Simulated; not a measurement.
# Al5C3N: a relaxation, part 2 of 3

Aim: relax the cell and atoms of Al5C3N.

DFT PBE, scalar-relativistic, plane waves, PAW.

## Step 3: Full relaxation

input.yaml, as its differences from that of step 2:

```diff
@@ -27,3 +27,3 @@
 kpoints:
-  mp_grid: { grid: [6, 6, 1] }
+  mp_grid: { grid: [12, 12, 2] }
 hamiltonian:
@@ -31,3 +31,3 @@
 scf:
-  occupations: { method: gaussian, width: 0.1 }
+  occupations: { method: gaussian, width: 0.02 }
 output:
@@ -36 +36,10 @@
   eigenvalues: true
+  write_density: true
+  write_potential: true
+  elf: true
+  volumetric_format: npy
+relax:
+  adjacent_minimum: "off"
+  f_tol: 0.005
+  max_steps: 80
+  cell: { stress_tol: 0.05 }
```

Started as:

```
dft run input.yaml --threads 4 --pin off --max-ram 9216MiB --backend cpu --events-out ev --progress --plain --runs-dir out
```

Log:

```text
Warning: RAYON_NUM_THREADS=4 ignored (pool sized by the plan → 4); use --threads N
Engine: dft, aarch64-unknown-linux-gnu
Pseudopotentials: kind: paw
Pseudopotential: Al, paw, valence charge 3, recommended cutoff 420 eV (normal), Al.paw
Pseudopotential: C, paw, valence charge 4, recommended cutoff 420 eV (normal), C.paw
Pseudopotential: N, paw, valence charge 5, recommended cutoff 420 eV (normal), N.paw
Functional definition: PBE
  parameter kappa = 0.804
  parameter beta = 0.06672455060314922
  exchange = pbe_x(kappa = kappa, mu = beta*pi^2/3)
  correlation = pbe_c(beta = beta)
Crystal: 18 atoms, lattice volume = 206.945 Å³
Basis set: ecut = 420 eV, 4153 PW (Γ), exchange–correlation on 48×48×300 points (8 copies of the dense FFT grid, shifted against one another)
Bands: 50, of which v1, the nominal top of the filled ones, is band 32 counted from 1 (31 counted from 0)
Symmetry: 12 space group operations
Space group: P63mc (ITA 186), of the structure as read, at distance tolerance 5.9e-5 Å
k-points: 38 of 288
Non-local potential: Al, projectors of the file, l = 0: 2, l = 1: 2, l = 2: 1
Non-local potential: C, projectors of the file, l = 0: 2, l = 1: 2, l = 2: 1
Non-local potential: N, projectors of the file, l = 0: 2, l = 1: 2, l = 2: 1
PAW form: soft (Blöchl's): semilocal exchange-correlation on the pseudo side does not see the compensation charge
PAW one-centre angular grid: Al, 110 points (default); XC on 64 Gauss nodes
PAW one-centre angular grid: C, 110 points (default); XC on 64 Gauss nodes
PAW one-centre angular grid: N, 110 points (default); XC on 64 Gauss nodes
Initial density: superposition of atomic densities (neutral atoms: chi_scale 0, normalization atom), corrected by the library's trained network
Initial wavefunctions: pseudopotential atomic-orbital guess
Functional: x = pbe(κ = 0.804, μ = 0.2195149727645171), c = pbe(β = 0.06672455060314922)
SCF iter   1: F=—  HF=-7654.582075 eV  |F-HF|=—  |Δ(HF+E_count)|=         —  Δρ=2.28e-3  dr2=1.75e-2  ethr=1.77e-3  ⟨swp⟩=6.2  Hψ=9080  notcnv=0  defer=156
preconditioner: auto → Resta (q_TF=auto, 2.244 Å⁻¹)  ε∞=4.7  [insulator: Δε(μ)=0.858 eV  Ē_g=10.782 eV  σ=0.020 eV  W_gap=1.00  n_scr=32 (ndim 8)  ℏωp=20.7 eV  f_vac=0.000  D(μ)=0.00/eV (n_scr^D=0)  ε∞_Penn≈4.7]
SCF iter   2: F=—  HF=-7654.580151 eV  |F-HF|=—  |Δ(HF+E_count)|=   1.92e-3  Δρ=1.26e-3  dr2=4.97e-3  ethr=2.74e-5  ⟨swp⟩=2.3  Hψ=2667  notcnv=0  defer=435
SCF iter   3: F=—  HF=-7654.579972 eV  |F-HF|=—  |Δ(HF+E_count)|=   1.78e-4  Δρ=2.40e-4  dr2=1.93e-4  ethr=7.77e-6  ⟨swp⟩=2.2  Hψ=2426  notcnv=0  defer=435
SCF iter   4: F=—  HF=-7654.579954 eV  |F-HF|=—  |Δ(HF+E_count)|=   1.85e-5  Δρ=6.49e-5  dr2=1.98e-5  ethr=3.02e-7  ⟨swp⟩=2.2  Hψ=2290  notcnv=0  defer=435
SCF iter   5: F=—  HF=-7654.579923 eV  |F-HF|=—  |Δ(HF+E_count)|=   3.06e-5  Δρ=1.81e-5  dr2=1.09e-6  ethr=3.09e-8  ⟨swp⟩=2.0  Hψ=2324  notcnv=0  defer=435
SCF iter   6: F=-7654.579923 eV  HF=-7654.579923 eV  |F-HF|=1.81e-8  |Δ(HF+E_count)|=   1.03e-7  Δρ=3.52e-6  dr2=3.62e-8  ethr=1.56e-10  ⟨swp⟩=16.7  Hψ=14568  notcnv=0
SCF 1 converged in 6 iterations: F = -7654.579923 eV  dr2 = 3.62e-8
relax step   1: F+E_penalty+E_count = -7654.57992300 eV  Δ(F+E_penalty+E_count) = +0.000e0 eV  max|allowed force component| = 4.103e-2 eV/Å  Δτ_max = 0.0000 Å  P = +0.083 GPa  Ω = 206.945 Å³  (6 SCF iters, dr2 threshold 1.00e-7 eV, accepted)
Crystal: 18 atoms, lattice volume = 206.996 Å³
Initial density: handed on by an earlier stage of this run
Initial wavefunctions: those handed on with the density
iter 1 solved again at ethr=3.39e-7 eV; its pass at ethr=3.10e-3 eV (dr2=2.17e-4 eV) is discarded
SCF iter   1: F=—  HF=-7654.580324 eV  |F-HF|=—  |Δ(HF+E_count)|=         —  Δρ=2.54e-4  dr2=2.29e-4  ethr=3.39e-7  ⟨swp⟩=2.0  Hψ=6014  notcnv=0
preconditioner: auto → Resta (q_TF=auto, 2.244 Å⁻¹)  ε∞=4.7  [insulator: Δε(μ)=0.843 eV  Ē_g=10.775 eV  σ=0.020 eV  W_gap=1.00  n_scr=32 (ndim 8)  ℏωp=20.6 eV  f_vac=0.000  D(μ)=0.00/eV (n_scr^D=0)  ε∞_Penn≈4.7]
SCF iter   2: F=—  HF=-7654.580275 eV  |F-HF|=—  |Δ(HF+E_count)|=   4.92e-5  Δρ=1.21e-4  dr2=4.65e-5  ethr=3.39e-7  ⟨swp⟩=1.2  Hψ=1920  notcnv=0
SCF iter   3: F=—  HF=-7654.580209 eV  |F-HF|=—  |Δ(HF+E_count)|=   6.55e-5  Δρ=2.26e-5  dr2=2.43e-6  ethr=7.26e-8  ⟨swp⟩=2.2  Hψ=2788  notcnv=0
SCF iter   4: F=—  HF=-7654.580209 eV  |F-HF|=—  |Δ(HF+E_count)|=   3.26e-7  Δρ=7.46e-6  dr2=1.57e-7  ethr=3.79e-9  ⟨swp⟩=2.7  Hψ=2795  notcnv=0
iter 5 did not close the SCF: its close was put off for the readings that it lacked (scf_convergence_deferred on its scf_iter line)
SCF iter   5: F=-7654.580209 eV  HF=-7654.580209 eV  |F-HF|=2.35e-9  |Δ(HF+E_count)|=   3.64e-8  Δρ=1.97e-6  dr2=9.59e-9  ethr=2.45e-10  ⟨swp⟩=2.4  Hψ=3108  notcnv=0
SCF iter   6: F=-7654.580209 eV  HF=-7654.580209 eV  |F-HF|=3.79e-10  |Δ(HF+E_count)|=  4.26e-10  Δρ=4.16e-7  dr2=8.01e-10  ethr=1.50e-11  ⟨swp⟩=8.7  Hψ=10974  notcnv=0
SCF 2 converged in 6 iterations: F = -7654.580209 eV  dr2 = 8.01e-10
relax step   2: F+E_penalty+E_count = -7654.58020879 eV  Δ(F+E_penalty+E_count) = -2.858e-4 eV  max|allowed force component| = 2.213e-2 eV/Å  Δτ_max = 0.0030 Å  P = +0.039 GPa  Ω = 206.996 Å³  energy of the carried Pulay correction = -8.775e-5 eV  (6 SCF iters, dr2 threshold 1.05e-7 eV, accepted)
Crystal: 18 atoms, lattice volume = 207.059 Å³
iter 1 solved again at ethr=2.80e-7 eV; its pass at ethr=3.10e-3 eV (dr2=1.79e-4 eV) is discarded
SCF iter   1: F=—  HF=-7654.580365 eV  |F-HF|=—  |Δ(HF+E_count)|=         —  Δρ=2.30e-4  dr2=1.91e-4  ethr=2.80e-7  ⟨swp⟩=2.0  Hψ=6022  notcnv=0
preconditioner: auto → Resta (q_TF=auto, 2.243 Å⁻¹)  ε∞=4.7  [insulator: Δε(μ)=0.838 eV  Ē_g=10.772 eV  σ=0.020 eV  W_gap=1.00  n_scr=32 (ndim 8)  ℏωp=20.6 eV  f_vac=0.000  D(μ)=0.00/eV (n_scr^D=0)  ε∞_Penn≈4.7]
SCF iter   2: F=—  HF=-7654.580317 eV  |F-HF|=—  |Δ(HF+E_count)|=   4.72e-5  Δρ=1.08e-4  dr2=4.07e-5  ethr=2.80e-7  ⟨swp⟩=1.3  Hψ=1978  notcnv=0
SCF iter   3: F=—  HF=-7654.580297 eV  |F-HF|=—  |Δ(HF+E_count)|=   2.02e-5  Δρ=1.98e-5  dr2=1.39e-6  ethr=6.35e-8  ⟨swp⟩=2.0  Hψ=2744  notcnv=0
SCF iter   4: F=—  HF=-7654.580236 eV  |F-HF|=—  |Δ(HF+E_count)|=   6.12e-5  Δρ=5.74e-6  dr2=1.01e-7  ethr=2.17e-9  ⟨swp⟩=2.8  Hψ=3039  notcnv=0
iter 5 did not close the SCF: its close was put off for the readings that it lacked (scf_convergence_deferred on its scf_iter line)
SCF iter   5: F=-7654.580236 eV  HF=-7654.580236 eV  |F-HF|=1.51e-10  |Δ(HF+E_count)|=   1.96e-8  Δρ=1.49e-6  dr2=4.88e-9  ethr=1.58e-10  ⟨swp⟩=2.3  Hψ=2901  notcnv=0
SCF iter   6: F=-7654.580236 eV  HF=-7654.580236 eV  |F-HF|=1.12e-10  |Δ(HF+E_count)|=  8.30e-10  Δρ=3.39e-7  dr2=4.10e-10  ethr=7.62e-12  ⟨swp⟩=8.1  Hψ=10716  notcnv=0
SCF 3 converged in 6 iterations: F = -7654.580236 eV  dr2 = 4.10e-10
relax step   3: F+E_penalty+E_count = -7654.58023602 eV  Δ(F+E_penalty+E_count) = -2.724e-5 eV  max|allowed force component| = 8.562e-3 eV/Å  Δτ_max = 0.0030 Å  P = -0.014 GPa  Ω = 207.059 Å³  energy of the carried Pulay correction = -1.960e-4 eV  (6 SCF iters, dr2 threshold 3.06e-8 eV, accepted)
Crystal: 18 atoms, lattice volume = 207.045 Å³
iter 1 solved again at ethr=6.19e-9 eV; its pass at ethr=3.10e-3 eV (dr2=3.96e-6 eV) is discarded
SCF iter   1: F=—  HF=-7654.580276 eV  |F-HF|=—  |Δ(HF+E_count)|=         —  Δρ=3.52e-5  dr2=4.08e-6  ethr=6.19e-9  ⟨swp⟩=2.4  Hψ=6325  notcnv=0
preconditioner: auto → Resta (q_TF=auto, 2.243 Å⁻¹)  ε∞=4.7  [insulator: Δε(μ)=0.835 eV  Ē_g=10.773 eV  σ=0.020 eV  W_gap=1.00  n_scr=32 (ndim 8)  ℏωp=20.6 eV  f_vac=0.000  D(μ)=0.00/eV (n_scr^D=0)  ε∞_Penn≈4.7]
SCF iter   2: F=—  HF=-7654.580267 eV  |F-HF|=—  |Δ(HF+E_count)|=   8.73e-6  Δρ=2.04e-5  dr2=1.81e-6  ethr=6.19e-9  ⟨swp⟩=2.1  Hψ=3116  notcnv=0
SCF iter   3: F=—  HF=-7654.580267 eV  |F-HF|=—  |Δ(HF+E_count)|=   5.55e-7  Δρ=6.58e-6  dr2=1.15e-7  ethr=2.82e-9  ⟨swp⟩=2.7  Hψ=3082  notcnv=0
SCF iter   4: F=—  HF=-7654.580267 eV  |F-HF|=—  |Δ(HF+E_count)|=   2.29e-8  Δρ=2.67e-6  dr2=1.47e-8  ethr=1.79e-10  ⟨swp⟩=2.1  Hψ=3035  notcnv=0
iter 5 did not close the SCF: its close was put off for the readings that it lacked (scf_convergence_deferred on its scf_iter line)
SCF iter   5: F=-7654.580267 eV  HF=-7654.580267 eV  |F-HF|=2.61e-10  |Δ(HF+E_count)|=   1.28e-9  Δρ=4.37e-7  dr2=5.88e-10  ethr=2.30e-11  ⟨swp⟩=2.3  Hψ=2979  notcnv=0
SCF iter   6: F=-7654.580267 eV  HF=-7654.580267 eV  |F-HF|=1.09e-11  |Δ(HF+E_count)|=  7.00e-11  Δρ=1.01e-7  dr2=3.09e-11  ethr=1.00e-12  ⟨swp⟩=5.2  Hψ=8851  notcnv=0
SCF 4 converged in 6 iterations: F = -7654.580267 eV  dr2 = 3.09e-11
relax step   4: F+E_penalty+E_count = -7654.58026650 eV  Δ(F+E_penalty+E_count) = -3.048e-5 eV  max|allowed force component| = 7.798e-3 eV/Å  Δτ_max = 0.0005 Å  P = -0.004 GPa  Ω = 207.045 Å³  energy of the carried Pulay correction = -1.718e-4 eV  (6 SCF iters, accepted)
Crystal: 18 atoms, lattice volume = 207.042 Å³
iter 1 solved again at ethr=2.00e-9 eV; its pass at ethr=3.10e-3 eV (dr2=1.28e-6 eV) is discarded
SCF iter   1: F=—  HF=-7654.580283 eV  |F-HF|=—  |Δ(HF+E_count)|=         —  Δρ=1.78e-5  dr2=1.35e-6  ethr=2.00e-9  ⟨swp⟩=2.6  Hψ=6012  notcnv=0
SCF iter   2: F=—  HF=-7654.580274 eV  |F-HF|=—  |Δ(HF+E_count)|=   9.04e-6  Δρ=7.78e-6  dr2=2.61e-7  ethr=2.00e-9  ⟨swp⟩=2.0  Hψ=3116  notcnv=0
SCF iter   3: F=—  HF=-7654.580274 eV  |F-HF|=—  |Δ(HF+E_count)|=   5.22e-8  Δρ=2.70e-6  dr2=4.98e-8  ethr=4.08e-10  ⟨swp⟩=2.2  Hψ=2910  notcnv=0
SCF iter   4: F=—  HF=-7654.580274 eV  |F-HF|=—  |Δ(HF+E_count)|=   1.24e-8  Δρ=7.41e-7  dr2=3.93e-9  ethr=7.78e-11  ⟨swp⟩=2.0  Hψ=2708  notcnv=0
iter 5 did not close the SCF: its close was put off for the readings that it lacked (scf_convergence_deferred on its scf_iter line)
SCF iter   5: F=-7654.580274 eV  HF=-7654.580274 eV  |F-HF|=4.82e-11  |Δ(HF+E_count)|=  9.98e-10  Δρ=2.18e-7  dr2=1.30e-10  ethr=6.14e-12  ⟨swp⟩=2.4  Hψ=2759  notcnv=0
SCF iter   6: F=-7654.580274 eV  HF=-7654.580274 eV  |F-HF|=0.00e0  |Δ(HF+E_count)|=  2.73e-12  Δρ=4.88e-8  dr2=6.34e-12  ethr=1.00e-12  ⟨swp⟩=4.7  Hψ=7648  notcnv=0
SCF 5 converged in 6 iterations: F = -7654.580274 eV  dr2 = 6.34e-12
relax step   5: F+E_penalty+E_count = -7654.58027439 eV  Δ(F+E_penalty+E_count) = -7.888e-6 eV  max|allowed force component| = 2.238e-3 eV/Å  Δτ_max = 0.0002 Å  P = +0.000 GPa  Ω = 207.042 Å³  energy of the carried Pulay correction = -1.669e-4 eV  (6 SCF iters, accepted)
Initial wavefunctions: pseudopotential atomic-orbital guess (no wavefunctions were taken with the density)
iter 1 solved again at ethr=1.09e-7 eV; its pass at ethr=3.10e-3 eV (dr2=6.97e-5 eV) is discarded
SCF iter   1: F=—  HF=-7654.580455 eV  |F-HF|=—  |Δ(HF+E_count)|=         —  Δρ=7.87e-6  dr2=8.48e-8  ethr=1.09e-7  ⟨swp⟩=4.6  Hψ=14825  notcnv=0
preconditioner: auto → Resta (q_TF=auto, 2.243 Å⁻¹)  ε∞=4.7  [insulator: Δε(μ)=0.836 eV  Ē_g=10.773 eV  σ=0.020 eV  W_gap=1.00  n_scr=32 (ndim 8)  ℏωp=20.6 eV  f_vac=0.000  D(μ)=0.00/eV (n_scr^D=0)  ε∞_Penn≈4.7]
SCF iter   2: F=—  HF=-7654.580388 eV  |F-HF|=—  |Δ(HF+E_count)|=   6.71e-5  Δρ=3.82e-6  dr2=2.04e-8  ethr=1.33e-10  ⟨swp⟩=3.2  Hψ=3836  notcnv=0
SCF iter   3: F=—  HF=-7654.580388 eV  |F-HF|=—  |Δ(HF+E_count)|=  1.72e-10  Δρ=2.53e-6  dr2=8.48e-9  ethr=3.19e-11  ⟨swp⟩=1.0  Hψ=1900  notcnv=0
SCF iter   4: F=—  HF=-7654.580388 eV  |F-HF|=—  |Δ(HF+E_count)|=  7.12e-10  Δρ=1.22e-6  dr2=2.01e-9  ethr=1.32e-11  ⟨swp⟩=1.0  Hψ=1900  notcnv=0
SCF iter   5: F=—  HF=-7654.580388 eV  |F-HF|=—  |Δ(HF+E_count)|=  2.20e-10  Δρ=5.67e-7  dr2=4.62e-10  ethr=3.14e-12  ⟨swp⟩=1.0  Hψ=1900  notcnv=0
SCF iter   6: F=-7654.580388 eV  HF=-7654.580388 eV  |F-HF|=3.27e-11  |Δ(HF+E_count)|=  1.46e-11  Δρ=3.35e-7  dr2=1.59e-10  ethr=1.00e-12  ⟨swp⟩=6.2  Hψ=7242  notcnv=0
SCF 6 converged in 6 iterations: F = -7654.580388 eV  dr2 = 1.59e-10
relax step   6: F+E_penalty+E_count = -7654.58038816 eV  Δ(F+E_penalty+E_count) = -1.138e-4 eV  max|allowed force component| = 2.222e-3 eV/Å  Δτ_max = 0.0000 Å  P = +0.001 GPa  Ω = 207.042 Å³  stress off target by 3.20e-3 GPa  SCF on the basis re-selected at this cell (its energy is not comparable with the rows above)  (6 SCF iters)
basis re-selected at this cell: Δ(F+E_penalty+E_count) = -1.138e-4 eV, ΔP = +0.001 GPa vs the last step (what re-selecting the basis moved, of the pressure what is left beyond the Pulay correction that the steps carried, after the strain that the cell walked since its last selection, with what the two solves' SCF thresholds leave and, on support functions, any second-order correction that the steps lacked; it is no measure of the basis error at this ecutwfc). This SCF's stress stands 3.20e-3 GPa from its target on what of the cell is left free (relax.cell.stress_tol is 5.00e-2 GPa) and its largest allowed force component is 2.22e-3 eV/Å (relax.f_tol is 5.00e-3 eV/Å): within both
SCF converged after 6 iterations
Free energy (F): -7654.580388 eV
Harris-Foulkes:  -7654.580388 eV  (|F-HF|=3.27e-11)
Internal energy: -7654.580388 eV  (E = F + TS)
E sigma→0 (E₀):  -7654.580388 eV
Fermi energy:    8.733691 eV
--- Per-component energies (eV) ---
  E_band       = 158.830659
  E_kinetic    = 1053.469381
  E_local      = -1135.138379  (includes V_loc(G=0)·N_el)
  E_nonlocal   = 350.410314
  E_hartree    = 410.063968
  E_xc         = -818.125561
  E_vxc        = -815.785914  (∫ρ·V_xc dr)
  E_paw        = -5523.700272  (= ΣΔE_a)
  E_vpaw       = -114.252849  (= ΣTr[D̂ρ^β])
  E_aug_tail   = 0.000210  (compensation charges beyond the density's cutoff)
  E_ewald      = -1991.560048
  E_smearing   = -0.000000  (= −TS)
  E_closure    = -0.000000  (closes the sum)
  Σ components = -7654.580388   (vs F -7654.580388, Δ=0.00e0)
--- Forces (eV/Å), atoms counted from 1 ---
  atom   1  Al     0.00000000     0.00000000    -0.00007423
  atom   2  Al     0.00000000     0.00000000     0.00222133
  atom   3  Al     0.00000000    -0.00000000     0.00067748
  atom   4  Al    -0.00000000    -0.00000000    -0.00014976
  atom   5  Al     0.00000000    -0.00000000     0.00222133
  atom   6  Al     0.00000000     0.00000000    -0.00042258
  atom   7  Al    -0.00000000     0.00000000    -0.00007423
  atom   8  Al     0.00000000     0.00000000    -0.00014976
  atom   9  Al    -0.00000000     0.00000000     0.00067748
  atom  10  Al    -0.00000000    -0.00000000    -0.00042258
  atom  11  C      0.00000000     0.00000000    -0.00057916
  atom  12  C     -0.00000000     0.00000000    -0.00027443
  atom  13  C     -0.00000000    -0.00000000    -0.00057916
  atom  14  C      0.00000000     0.00000000    -0.00028921
  atom  15  C      0.00000000     0.00000000    -0.00027443
  atom  16  C     -0.00000000     0.00000000    -0.00028921
  atom  17  N     -0.00000000    -0.00000000    -0.00111393
  atom  18  N      0.00000000     0.00000000    -0.00111393
  max |Σ_I F_I| component: 8.97e-6 eV/Å
--- Stress (GPa, compression-positive) ---
        0.003197      -0.000000      -0.000000
       -0.000000       0.003197      -0.000000
       -0.000000      -0.000000      -0.002216
  P = ⅓ Tr σ = 0.0014 GPa (0.014 kbar)
--- Band table (eV; the first three rows and the last of 38) ---
  k-point 0: bands = ["-7.5199", "-7.5176", "-5.5514", "-5.4972", "-4.6234", "-4.4934", "-2.9493", "-2.7964", "0.8115", "1.7200", "1.7921", "3.6942", "3.7758", "5.5690", "5.6350", "5.6350", "5.6354", "5.6354", "6.4239", "6.6523", "6.6523", "6.6544", "6.6544", "7.4072", "7.6419", "7.6419", "7.6476", "7.6476", "8.3117", "8.3117", "8.3159", "8.3159", "10.1941", "10.6887", "11.3513", "11.3841", "12.8919", "13.2342", "13.6722", "13.6722", "13.6833", "13.6833", "13.9482", "14.0491", "14.9059", "15.2319", "15.2863", "15.4374", "16.0923", "16.0923"]
  k-point 1: bands = ["-7.5187", "-7.5187", "-5.5255", "-5.5255", "-4.5589", "-4.5589", "-2.8721", "-2.8721", "1.0743", "1.0743", "2.6827", "2.6827", "4.8162", "4.8162", "5.6353", "5.6353", "5.6353", "5.6353", "6.6535", "6.6535", "6.6535", "6.6535", "7.0141", "7.0141", "7.6448", "7.6448", "7.6448", "7.6448", "8.3139", "8.3139", "8.3139", "8.3139", "10.4398", "10.4398", "11.3732", "11.3732", "13.0650", "13.0650", "13.6778", "13.6778", "13.6778", "13.6778", "13.9959", "13.9959", "15.0671", "15.0671", "15.3591", "15.3591", "16.1501", "16.1501"]
  k-point 2: bands = ["-7.4565", "-7.4545", "-5.4532", "-5.4010", "-4.5284", "-4.4027", "-2.8692", "-2.7227", "0.9132", "1.7973", "1.8657", "3.6852", "3.7897", "5.1772", "5.3483", "5.5601", "5.5607", "5.5900", "6.0167", "6.0969", "6.4980", "6.5143", "6.5183", "7.1170", "7.3372", "7.4852", "7.5151", "7.5238", "7.9175", "7.9756", "8.2706", "8.2768", "10.5469", "10.9227", "11.7362", "11.7823", "12.9727", "13.0771", "13.2861", "13.6230", "13.9864", "14.0017", "14.1303", "14.2442", "14.7242", "14.9222", "15.1506", "15.4422", "15.6680", "15.7470"]
  k-point 37: bands = ["-6.2260", "-6.2260", "-2.6504", "-2.6504", "-1.7757", "-1.7757", "-1.6960", "-1.6960", "1.4056", "1.4056", "1.4414", "1.4414", "2.1774", "2.1774", "2.8228", "2.8228", "3.0510", "3.0510", "3.4145", "3.4145", "3.7150", "3.7150", "4.3683", "4.3683", "5.2519", "5.2519", "5.3405", "5.3405", "6.2840", "6.2840", "6.6346", "6.6346", "10.3895", "10.3895", "10.9149", "10.9149", "12.7238", "12.7238", "12.7828", "12.7828", "13.5861", "13.5861", "14.5896", "14.5896", "14.7372", "14.7372", "14.9305", "14.9305", "15.4531", "15.4531"]
--- Relaxed structure (5 steps of the walk, 5 accepted, 1 SCFs on fresh bases) ---
  F+E_penalty+E_count = -7654.58038816 eV   max|allowed force component| = 2.222e-3 eV/Å   (the final SCF, on the basis selected at the relaxed cell)
  cell:  # Å, volume = 207.0424 Å³
    - [3.3087308905720034, 2.8867723893659497e-11, -2.8428985512871084e-20]
    - [-1.654365445311002, 2.865445005507231, 1.406979428148334e-20]
    - [-1.875464889988875e-19, -1.1022520086810836e-21, 21.83764743465861]
  atoms:
    - { symbol: Al, position: [-8.049649298637282e-21, 6.991896822419806e-32, 0.6591089432586237] }
    - { symbol: Al, position: [0.33333333333333337, 0.6666666666666667, 0.04461599382739743] }
    - { symbol: Al, position: [0.33333333333333337, 0.6666666666666667, 0.26259241473505973] }
    - { symbol: Al, position: [0.6666666666666667, 0.3333333333333334, 0.9528005364623252] }
    - { symbol: Al, position: [0.6666666666666667, 0.3333333333333334, 0.5446159938273974] }
    - { symbol: Al, position: [-1.4710693597299818e-20, 1.3944489815725517e-31, 0.8476385109733892] }
    - { symbol: Al, position: [-8.049649298643656e-21, 9.071016015111851e-32, 0.15910894325862351] }
    - { symbol: Al, position: [0.33333333333333337, 0.6666666666666667, 0.4528005364623251] }
    - { symbol: Al, position: [0.6666666666666667, 0.3333333333333334, 0.7625924147350597] }
    - { symbol: Al, position: [-1.4710693597307212e-20, 1.5727865209199833e-31, 0.34763851097338894] }
    - { symbol: C, position: [-5.908639954156159e-21, 6.434620811570677e-32, 0.24890440396868915] }
    - { symbol: C, position: [0.33333333333333337, 0.6666666666666667, 0.3657467423746367] }
    - { symbol: C, position: [-5.908639954151353e-21, 5.462277745446199e-32, 0.7489044039686893] }
    - { symbol: C, position: [3.292142988029858e-20, -3.3184073868345884e-31, 0.5020003054724113] }
    - { symbol: C, position: [0.6666666666666667, 0.3333333333333334, 0.8657467423746368] }
    - { symbol: C, position: [3.292142988029843e-20, -3.314150684854681e-31, 0.002000305472411171] }
    - { symbol: N, position: [0.33333333333333337, 0.6666666666666667, 0.12959114892746845] }
    - { symbol: N, position: [0.6666666666666667, 0.3333333333333334, 0.6295911489274686] }
```

Run time: 66 s. Hardware: 4 threads of Arm Neoverse V1, shared host; peak memory 0.73 GiB.

Step by step:

```
step  energy from step 1 (eV/cell)  largest force component (eV/Å)  pressure (GPa)  volume (Å³)
   1                        0.0000                          0.0410            0.08       206.94
   2                       -0.0003                          0.0221            0.04       207.00
   3                       -0.0003                          0.0086           -0.01       207.06
   4                       -0.0003                          0.0078            0.00       207.05
   5                       -0.0004                          0.0022            0.00       207.04
   6                       -0.0005                          0.0022            0.00       207.04
```

Step 1 is the start. Step 6 repeats the geometry before it on a plane-wave basis chosen anew for that cell, so its energy need not be comparable with the rows above.

|  | before | after | change |
| --- | --- | --- | --- |
| a (Å) | 3.309 | 3.309 | 0.0 % |
| b (Å) | 3.309 | 3.309 | 0.0 % |
| c (Å) | 21.828 | 21.838 | 0.0 % |
| volume (Å³/atom) | 11.50 | 11.50 | 0.0 % |
| shortest distance (Å) | 1.854 | 1.856 | +0.1 % |
| space group (0.01 Å) | P6_3mc | P6_3mc | same |

Forces and stress were held to the start's 12 operations: a distortion of lower symmetry was not tested.

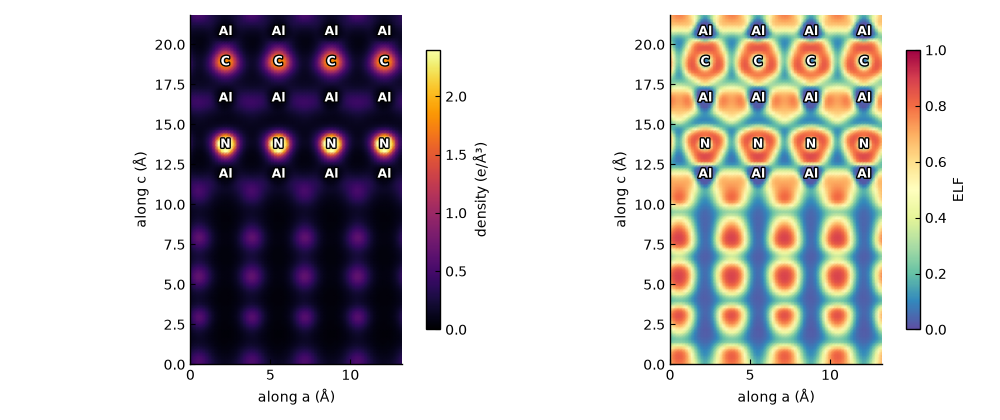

Density (left) and ELF (right) in a lattice plane of the grid's cell (edges 3.31 and 21.84 Å, at 0.333 of the third edge), which holds Al and C and N. Only atoms in the plane are labelled; the density scale stops at 2.40 e/Å³. Both are smooth fields of the valence electrons: close to the nuclei they are not physical.

The highest ELF values outside the cores: 0.90 on the C–Al line, 0.9 Å from C; 0.88 on the N–Al line, 0.8 Å from N; 0.83 in the shell around C, 0.8 Å from C.

[end of part 2 of 3]
